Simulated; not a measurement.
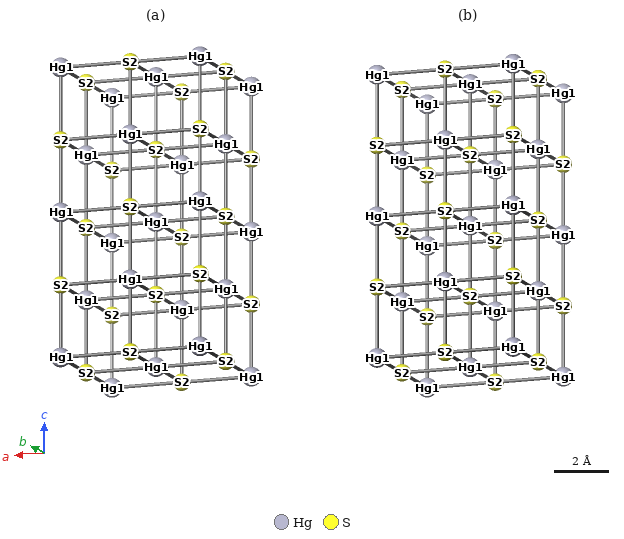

The structure of crystalline HgS (set up in Fm-3m) before (left) and after (right) a relaxation, at one scale.

The picture is a ball-and-stick view of the conventional cell (4 times the calculation's cell), repeated 1 × 1 × 2 with one cell outlined, seen from a free direction. Lengths and directions refer to the drawn axes.

The run lets cell and atoms move.

All numbers below come from Kohn-Sham DFT of a periodic cell, PBEsol, built-in PAW.

Input
```yaml
crystal:
  lattice:
    - [0.0, 2.790765, 2.790765]
    - [2.790765, 0.0, 2.790765]
    - [2.790765, 2.790765, 0.0]
  atoms:
    - { symbol: Hg, position: [0.0, 0.0, 0.0] }
    - { symbol: S, position: [0.5, 0.5, 0.5] }
hamiltonian:
  xc: pbesol
  pseudopotentials: { kind: paw }
kpoints:
  mp_grid: { grid: [8, 8, 8] }
scf:
  occupations: { method: fermi_dirac, width: 0.05 }
output:
  forces: true
  stress: true
relax:
  f_tol: 0.01
  max_steps: 40
  cell: { stress_tol: 0.05 }
```

Run as
```bash
dft run input.yaml --threads 2 --pin off --max-ram 5632MiB --backend cpu --events-out ev --progress --plain --runs-dir out
```

What changed between the two?

Answer. Over 4 accepted moves (5 points after the start) the energy falls by 24.6 meV per atom. All forces vanish by symmetry, so only the cell relaxes. The pressure goes from −4.90 to 0.00 GPa. The SCF was repeated once at an unchanged geometry on a basis and grid sized afresh for the cell, which shifted the energy by 0.3 meV per atom at most. The atoms keep their places relative to the cell (all moves are under 0.005 Å). Cell: a = b = c 5.582 → 5.451 Å (−2.3 %). Volume −6.9 %. Some distances before and after: Hg1–S2 2.791 → 2.725 Å. The space group stays Fm-3m (No. 225). Cost: 3.5 s on 2 threads of AMD EPYC 7R43 64-Core Processor (Zen 3), on a shared host, peak memory 0.36 GiB.
